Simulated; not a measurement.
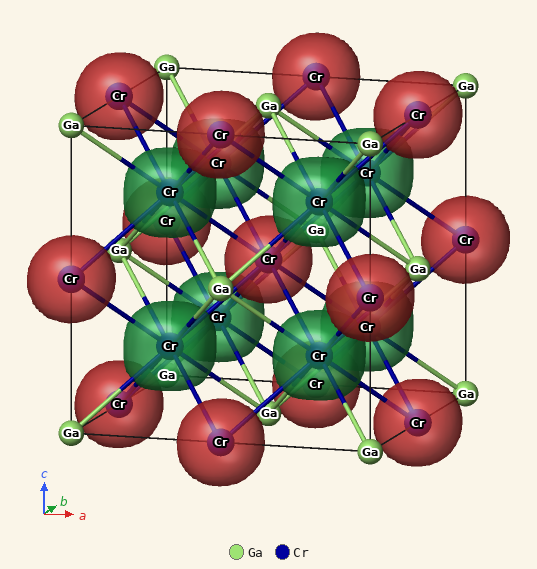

Cr₃Ga. Isosurfaces of the spin density (up minus down) at +0.15 (green) and −0.15 e/Å³ (red), seen slightly off an axis. Sticks mark near contacts.

Space group Fm-3m; a cell that goes back to a database of computed crystals (as listed there, or changed since), not necessarily the ambient phase; spin-polarised.

These are results of an electronic-structure code, DFT PBE, scalar-relativistic, plane waves, PAW, not measurements.

```
Ga Cr
1.0
     5.91849    0.00000    0.00000
     0.00000    5.91849    0.00000
     0.00000    0.00000    5.91849
Ga Cr
4 12
Direct
  0.50000 0.00000 0.50000
  0.00000 0.50000 0.50000
  0.00000 0.00000 0.00000
  0.50000 0.50000 0.00000
  0.00000 0.00000 0.50000
  0.50000 0.50000 0.50000
  0.50000 0.00000 0.00000
  0.00000 0.50000 0.00000
  0.25000 0.25000 0.75000
  0.75000 0.75000 0.75000
  0.75000 0.25000 0.25000
  0.25000 0.75000 0.25000
  0.25000 0.25000 0.25000
  0.75000 0.75000 0.25000
  0.75000 0.25000 0.75000
  0.25000 0.75000 0.75000
```

**Where is the spin, and how is it ordered?**

The largest spin moments sit on Cr: +2.1 μB (×8) and −1.6 μB (×4) in one cell of 16 atoms: ferrimagnetic (opposed moments on unlike sites) in this solution. The cell of the calculation (8 atoms) carries 5.7 μB of net spin moment.

Run time: the PBE cell relaxation behind this (8 atoms in its input) took 7.9 min (wall time) on one thread of Arm Neoverse N1, with a peak memory of 1.1 GiB. The command was `dft run input.yaml --threads 1 --pin off --max-ram 2560MiB --backend cpu --events-out ev --progress --plain --runs-dir out`. The host was shared, and the program was a development build.
